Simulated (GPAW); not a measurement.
# AlN (F-43m) in GPAW: single point with PBE

Aim: the single point of AlN with PBE.

Everything below comes from runs of GPAW 26.7.0. Logs are shortened: lines on timing, memory, paths and dates and some standing lists are left out, and cuts for length are marked. The log counts tension as positive stress, the text compression.

**1. Starting point**

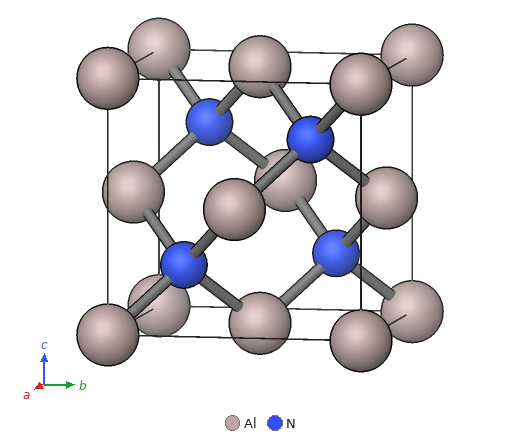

The structure, seen slightly off an axis (aluminium light grey, nitrogen blue).

Measurements of this composition are mostly on another form, of space group No. 186.

**2. Single point, PBE**

Contents of run.py:

```python
from ase.dft.bandgap import bandgap
from ase.io import read, write
from ase.units import GPa
from gpaw import GPAW, PW

atoms = read('POSCAR')

calc = GPAW(mode=PW(900),
            xc='PBE',
            kpts={'size': (10, 10, 10), 'gamma': True},
            occupations={'name': 'fermi-dirac', 'width': 0.05},
            nbands=11,
            convergence={'density': 1e-05, 'energy': 1e-05},
            maxiter=60,
            txt='gpaw.txt')
atoms.calc = calc
energy = atoms.get_potential_energy()
forces = atoms.get_forces()
stress = atoms.get_stress()
calc.write('gs.gpw')
write('result.traj', atoms)
print(f'Energy: {energy:.6f} eV')
print('Forces (eV/A):')
print(forces.round(4))
print('Stress (GPa):', (stress / GPa).round(3))
print('Fermi level:', round(calc.get_fermi_level(), 4), 'eV')
print(f'Gap: {bandgap(calc)[0]:.4f} eV, direct: {bandgap(calc, direct=True)[0]:.4f} eV')
```

Contents of POSCAR:

```
AlN
1.0
    0.0000000000      2.1839935596      2.1839935596
    2.1839935596      0.0000000000      2.1839935596
    2.1839935596      2.1839935596      0.0000000000
Al N
1 1
Direct
    0.0000000000      0.0000000000      0.0000000000
    0.2500000000      0.2500000000      0.2500000000
```

Potentials or basis: GPAW PAW data sets (gpaw-data 1.2.1), pw.

Run with:

```console
$ OMP_NUM_THREADS=1 python run.py
```

gpaw.txt:

```text
__  _  _
 | _ |_)|_||  |
 |__||  | ||/\| - 26.7.0

Input parameters:
  mode=PW(ecut=900.0000000000001),
  convergence={'density': 1e-05, 'energy': 1e-05},
  kpts=MonkhorstPack(size=(10, 10, 10), gamma=True),
  maxiter=60,
  nbands=11,
  occupations=Occupations(name='fermi-dirac', width=0.05),
  xc=XC(name='PBE')

Diagonalizing LCAO Hamiltonian
Converting LCAO to pw mode

           N
       Al

Atoms  # Å, Bohr magnetons
|   | symbol |        x |        y |        z |    initial magnetic moments |
|---|--------|----------|----------|----------|-----------------------------|
| 0 |     Al | 0.000000 | 0.000000 | 0.000000 | ( 0.0000,  0.0000,  0.0000) |
| 1 |      N | 1.091997 | 1.091997 | 1.091997 | ( 0.0000,  0.0000,  0.0000) |

Unit cell  # Å
| periodic |        x |        y |        z |  lengths |    angles |
|----------|----------|----------|----------|----------|-----------|
|      yes | 0.000000 | 2.183994 | 2.183994 | 3.088633 | 60.000000 |
|      yes | 2.183994 | 0.000000 | 2.183994 | 3.088633 | 60.000000 |
|      yes | 2.183994 | 2.183994 | 0.000000 | 3.088633 | 60.000000 |

Number of symmetries: 24
Symmetry operations  # r_c * U_cc + t_c -> r_c
|    | kind |            matrix            |
|----|------|------------------------------|
|  0 |  E   |  1, 0, 0,  0, 1, 0,  0, 0, 1 |
|  1 |  σ   |  1, 0, 0,  0, 0, 1,  0, 1, 0 |
|  2 |  σ   |  1, 0,-1,  0, 1,-1,  0, 0,-1 |
|  3 |  C3  |  1, 0,-1,  0, 0,-1,  0, 1,-1 |
|  4 |  C3  |  1,-1, 0,  0,-1, 1,  0,-1, 0 |
|  5 |  σ   |  1,-1, 0,  0,-1, 0,  0,-1, 1 |
|  6 |  σ   |  0, 1, 0,  1, 0, 0,  0, 0, 1 |
|  7 |  C3  |  0, 1, 0,  0, 0, 1,  1, 0, 0 |
|  8 |  C2  |  0, 1,-1,  1, 0,-1,  0, 0,-1 |
|  9 |  S4  |  0, 1,-1,  0, 0,-1,  1, 0,-1 |
| 10 |  C3  |  0, 0, 1,  1, 0, 0,  0, 1, 0 |
| 11 |  σ   |  0, 0, 1,  0, 1, 0,  1, 0, 0 |
| 12 |  S4  |  0, 0,-1,  1, 0,-1,  0, 1,-1 |
| 13 |  C3  |  0, 0,-1,  0, 1,-1,  1, 0,-1 |
| 14 |  S4  |  0,-1, 1,  1,-1, 0,  0,-1, 0 |
| 15 |  C2  |  0,-1, 1,  0,-1, 0,  1,-1, 0 |
| 16 |  C3  |  0,-1, 0,  1,-1, 0,  0,-1, 1 |
| 17 |  S4  |  0,-1, 0,  0,-1, 1,  1,-1, 0 |
| 18 |  S4  | -1, 1, 0, -1, 0, 1, -1, 0, 0 |
| 19 |  C3  | -1, 1, 0, -1, 0, 0, -1, 0, 1 |
| 20 |  C3  | -1, 0, 1, -1, 1, 0, -1, 0, 0 |
| 21 |  S4  | -1, 0, 1, -1, 0, 0, -1, 1, 0 |
| 22 |  σ   | -1, 0, 0, -1, 1, 0, -1, 0, 1 |
| 23 |  C2  | -1, 0, 0, -1, 0, 1, -1, 1, 0 |

BZ-sampling:
  Number of BZ points: 1000
  Number of IBZ points: 47

  Monkhorst-Pack size: [10, 10, 10]
  Monkhorst-Pack shift: [0.05, 0.05, 0.05]

K-points  # in reciprocal-cell coordinates
|     |                                coordinates |     weight |
|-----|--------------------------------------------|------------|
|   0 | (  0.00000000,   0.00000000,   0.00000000) | 0.00100000 |
|   1 | (  0.10000000,   0.10000000,   0.00000000) | 0.00600000 |
|   2 | (  0.10000000,   0.10000000,   0.10000000) | 0.00800000 |
|   3 | (  0.20000000,   0.10000000,   0.10000000) | 0.01200000 |
|   4 | (  0.20000000,   0.20000000,   0.00000000) | 0.00600000 |
|   5 | (  0.20000000,   0.20000000,   0.10000000) | 0.02400000 |
|   6 | (  0.20000000,   0.20000000,   0.20000000) | 0.00800000 |
|   7 | (  0.30000000,   0.20000000,   0.10000000) | 0.02400000 |
|   8 | (  0.30000000,   0.20000000,   0.20000000) | 0.02400000 |
|   9 | (  0.30000000,   0.30000000,   0.00000000) | 0.00600000 |
| ... |                                            |            |
|  46 | (  0.50000000,   0.50000000,   0.50000000) | 0.00400000 |

Plane wave coefficients: 1298
Cutoff: 900.0000000000001 eV

Spin-components: 1 (collinear spins)
Bands:           11
Projectors:      10
Spin-degeneracy: 2
Datatype:        complex128

Parallelization:
  kpt:    1
  domain: 1
  band:   1

Density:
  Valence electrons: 8.0
  Components: 1
  Grid points: [24 24 24]
  Charge: 0.0  # |e|

Potential:
  Grid points: [24 24 24]

species:
  Al:
    name:    Aluminium
    Z:       13.0
    valence: 3
    core:    10
    charge:  0.0  # [|e|]
    compensation charges:
      type: gauss
      rc: 0.34  # [Å]
      lmax: 2
    cutoffs:
      filter: 1.91  # [Å]
      core: 2.36  # [Å]
    projectors
    | kind |    occ | energy [eV] | rcut [Å] |
    |------|--------|-------------|----------|
    |   3s |  2.000 |      -7.753 |    1.085 |
    |   3p |  1.000 |      -2.712 |    1.085 |
    |    s |        |      19.459 |    1.085 |
    |    p |        |      24.499 |    1.085 |
    |    d |        |       0.000 |    1.085 |

    Using partial waves for Al as LCAO basis

  N:
    name:    Nitrogen
    Z:       7.0
    valence: 5
    core:    2
    charge:  0.0  # [|e|]
    compensation charges:
      type: gauss
      rc: 0.18  # [Å]
      lmax: 2
    cutoffs:
      filter: 1.11  # [Å]
      core: 0.96  # [Å]
    projectors
    | kind |    occ | energy [eV] | rcut [Å] |
    |------|--------|-------------|----------|
    |   2s |  2.000 |     -18.583 |    0.603 |
    |   2p |  3.000 |      -7.089 |    0.529 |
    |    s |        |       8.629 |    0.603 |
    |    p |        |      20.123 |    0.529 |
    |    d |        |       0.000 |    0.577 |

    Using partial waves for N as LCAO basis

Reference energy: -8085.144769  # eV

eigensolver:
  PPCG
  Converge bands: occupied
  niter=2

density mixing:
  MSR1-Mixer
  Pratt-step length: 0.05
  Maximum mixing coefficient: 0.75
  Old densities: 10
  SVD Regularization: 0.005
  Good broyden scale: 1.0
  Trust region scale: 1.0
  Backstep threshold: 4.0
  History deletion threshold: 6.0
  Fourier metric: weight=20.0, sigma=0.015

occupation numbers:
  Fermi-Dirac:
    width: 0.0500  # eV

poisson solver:
  ecut: 7200.000000000001  # eV

xc functional:
  name: PBE with 2 nearest neighbor stencil

convergence criteria:
- Maximum integral of absolute [dens]ity change: 1e-05 electrons / valence electron
- Maximum [total energy] change in last 3 cyles: 1e-05 eV / valence electron
- Maximum integral of absolute [eigenst]ate change: 4e-08 eV^2 / valence electron
maximum number of iterations: 60

SCF iterations
|iter     | |      energy | eigst |  dens |
|---------|-|-------------|-------|-------|
|iter:   1| |  -16.843393 | -0.23 |       |
|iter:   2| |  -16.312392 | -2.23 | -0.55 |
|iter:   3| |  -14.797075 | -0.91 | -0.60 |
|iter:   4| |  -14.809302 | -2.99 | -1.24 |
|iter:   5| |  -14.815931 | -3.37 | -1.53 |
|iter:   6| |  -14.815981 | -5.45 | -2.77 |
|iter:   7| |  -14.815992c| -6.37 | -3.14 |
|iter:   8| |  -14.815992c| -8.55c| -4.41 |
|iter:   9| |  -14.815992c| -8.13c| -4.89 |
|iter:  10| |  -14.815992c| -9.61c| -5.97c|

Converged in 10 steps
Energy contributions relative to reference atoms: (reference = -8085.144769)

Energy contributions:
  Kinetic:          18.127268
  Coulomb:         -15.729002
  Zero:              0.100537
  External:          0.000000
  Xc:              -17.314796
  Entropy:          -0.000000
  Spinorbit:         0.000000
  ----------------------------
  Free energy:     -14.815992
  Extrapolated:    -14.815992

dipole moment: (-8.575756, -8.575756, -8.575756)  # |e|*Ang

Fermi level: 6.986
Eigenvalues  # (at kpt = [0.000, 0.000, 0.000])
| band index |      eig [eV] | occ [0-2] |
|------------|---------------|-----------|
|          0 |        -9.001 |     2.000 |
|          1 |         5.981 |     2.000 |
|          2 |         5.981 |     2.000 |
|          3 |         5.981 |     2.000 |
|          4 |        10.187 |     0.000 |
|          5 |        18.547 |     0.000 |
|          6 |        18.547 |     0.000 |
|          7 |        18.547 |     0.000 |
|          8 |        23.673 |     0.000 |
|          9 |        23.704 |     0.000 |
|         10 |        25.106 |     0.000 |

Gap: 3.308 eV
Transition (v -> c):
  (s=0, k=0, n=3, [0.00, 0.00, 0.00]) -> (s=0, k=41, n=4, [0.50, 0.50, 0.00])
Direct/indirect transitions are different
Direct gap: 4.206 eV
Transition at: (s=0, k=0, n=3, [0.00, 0.00, 0.00])

Forces  # eV/Ang
|        x |        y |       z |
|----------|----------|---------|
|  0.00000 |  0.00000 | 0.00000 |  # Al   0
| -0.00000 | -0.00000 | 0.00000 |  # N    1

Stress tensor  # eV/Ang^3
|         x |         y |         z |
|-----------|-----------|-----------|
| -0.039088 | -0.000000 | -0.000000 |
| -0.000000 | -0.039088 |  0.000000 |
| -0.000000 |  0.000000 | -0.039088 |

# Writing to gs.gpw (mode='')
```

It took 12 s on 1 thread of Intel Xeon Platinum 8488C (Sapphire Rapids), shared host; peak memory 0.16 GiB.

Results:

| Item | Value |
| --- | --- |
| Free energy | -14.8160 eV |
| Pressure | 6.3 GPa |
| Band gap on the k mesh | 3.31 eV, indirect (least direct gap 4.21 eV) |

Levels at points of the mesh, in eV from the valence-band top:
| k point | band 1 | band 2 | band 3 | band 4 | band 5 | band 6 | band 7 |
| --- | --- | --- | --- | --- | --- | --- | --- |
| (0.00, 0.00, 0.00) | -14.98 | 0.00 | 0.00 | 0.00 | 4.21 | 12.57 | 12.57 |
| (0.50, 0.50, 0.00) | -12.29 | -4.90 | -1.78 | -1.78 | 3.31 | 8.61 | 13.96 |
| (0.50, 0.50, 0.50) | -12.93 | -5.86 | -0.48 | -0.48 | 7.39 | 9.87 | 11.14 |
